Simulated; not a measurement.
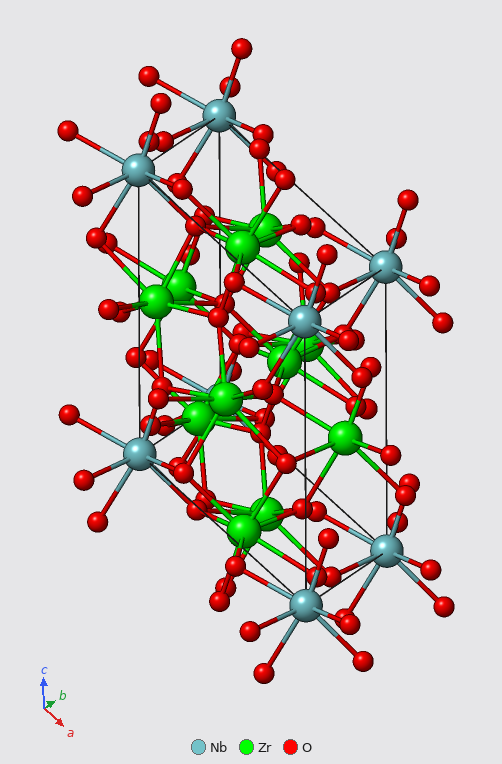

The figure gives a ball-and-stick picture of the atoms, viewed slightly off an axis. The parallelepiped is the simulation cell. Some atoms of the next cells are drawn as well. Cell: a = 6.728 Å, b = 7.311 Å, c = 7.311 Å, α = 90.92°, β = 116.26°, γ = 116.26°.

Caption:

The solid is Zr₇NbO₁₆. Symmetry: P1 (translations only). Cell content 7 Zr, 1 Nb, 16 O; Z = 1. The coordination shell of Nb holds seven O at about 1.9 to 2.3 Å. Zr is coordinated by seven O at about 2.0 to 2.3 Å. Not all metal-metal contacts are counted. The bonds build a three-dimensional framework.

Starting structure: a structure listed in the Materials Project, repeated into a supercell with a point defect put in. The atoms were relaxed in a fixed cell with the program, DFT PBEsol, scalar-relativistic, plane waves, PAW.

Cost: the PBEsol relaxation behind this (24 atoms in its input) took 13 s on 8 threads of Intel Xeon Platinum 8581C (Emerald Rapids), with a peak memory of 1 GiB. The host was shared, so the time is rough. The program was a development build.
